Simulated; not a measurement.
TaAl₃

The calculation's input:

```
crystal:
  lattice:
    - [3.6634161972, 0.0, 0.0]
    - [0.0, 3.6634161972, 0.0]
    - [0.0, 0.0, 8.7337903623]
  atoms:
    - { symbol: Ta, position: [0.5, 0.5, 0.0] }
    - { symbol: Ta, position: [0.0, 0.0, 0.5] }
    - { symbol: Al, position: [0.0, 0.0, 0.0] }
    - { symbol: Al, position: [0.0, 0.5, 0.25] }
    - { symbol: Al, position: [0.5, 0.0, 0.25] }
    - { symbol: Al, position: [0.5, 0.5, 0.5] }
    - { symbol: Al, position: [0.5, 0.0, 0.75] }
    - { symbol: Al, position: [0.0, 0.5, 0.75] }
basis:
  ecutwfc: 500
kpoints:
  mp_grid: { grid: [10, 10, 4] }
hamiltonian:
  xc: r2scan
scf:
  occupations: { method: gaussian, width: 0.1 }
output:
  forces: true
  stress: true
  eigenvalues: true
  write_density: true
  write_potential: true
  elf: true
  volumetric_format: npy
relax:
  adjacent_minimum: "off"
  f_tol: 0.008
  max_steps: 40
  cell: { stress_tol: 0.015, fix: [a, b, gamma] }
```

Command:

```sh
dft run input.yaml --threads 1 --pin off --max-ram 2560MiB --backend cpu --events-out ev --progress --plain --runs-dir out
```

Below, planes, directions and counts refer to the conventional cell (a = 3.66 Å, b = 3.66 Å, c = 8.65 Å, α = 90.00°, β = 90.00°, γ = 90.00°).

The fields are those of the run's last geometry, not of the input's.

Space group I4/mmm; changed on purpose from its base cell (biaxial strain in the a-b plane, c and atoms relaxed: -4.5 %); computed pressure about 13 GPa in this cell.

These are results of DFT r2SCAN, scalar-relativistic, plane waves, PAW, not measurements.

Q: What will maps of the valence pseudo-density and electron localisation function show?

A: Ta–Al (2.83 Å): ρ is about 0.28 e/Å³ halfway; the ELF is about 0.40 at the midpoint.
Al–Al (2.83 Å): ρ is about 0.22 e/Å³ halfway; the ELF is about 0.55 at the midpoint.

Q: Does the calculation make it a metal, or give it a gap?

A: It has no gap at the Fermi level at this level of theory.

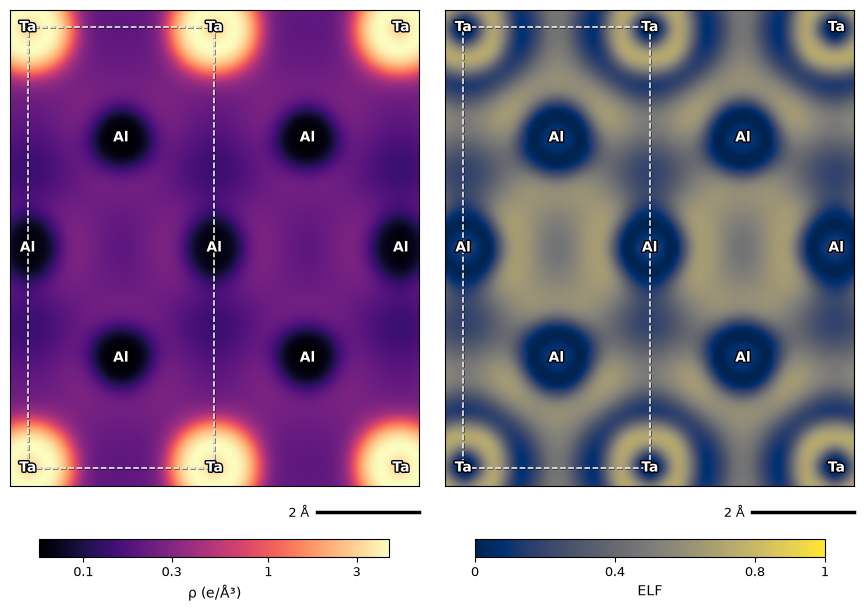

Computed valence pseudo-density and electron localisation function on the (010) plane of the conventional cell, in this order. 

The density is the valence pseudo-density of a PAW calculation; it isn't the true density close to the nuclei.

Time and hardware: the r2SCAN cell relaxation behind this (8 atoms in its input) took 59 s of wall time on one thread of Intel Xeon 6975P-C (Granite Rapids), with a peak memory of 0.74 GiB. The host was shared with other jobs. The program was a development build.
